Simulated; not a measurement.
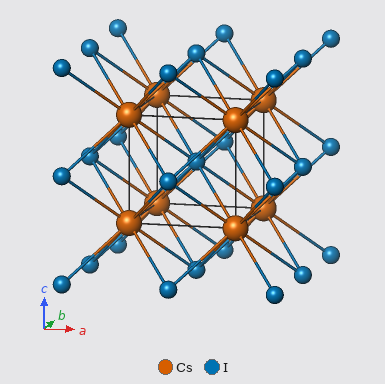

Shown here is a ball-and-stick view of the crystal, taken slightly off an axis. One conventional unit cell is framed, with atoms on its boundary repeated. Neighbours across the faces are drawn wherever a bond reaches them.

The lattice constants are a = 4.665 Å, b = 4.665 Å, c = 4.665 Å, α = 90.00°, β = 90.00°, γ = 90.00°.

Connected in the drawing: Cs–I up to 4.98 Å (cut-off distances).

The composition is CsI.

What is the space group?

Answer. Pm-3m (No. 221), with Cs on 1a and I on 1b.

To which atoms is each I bonded?

Answer. Each I has eight Cs in a cubic arrangement at about 4.0 Å.

How is Cs coordinated?

Answer. Each Cs has eight I in a cubic arrangement at about 4.0 Å.

It derives from a structure listed in the Materials Project. Earlier steps of the study may have refined or changed the cell and positions. A calculation with the program used it as input.

The PBE single point behind this (2 atoms in its input) needed 0.78 s of wall time on one thread of Intel Xeon 6975P-C (Granite Rapids), with a peak memory of 0.38 GiB. The host was shared with other jobs. The program was a development build.
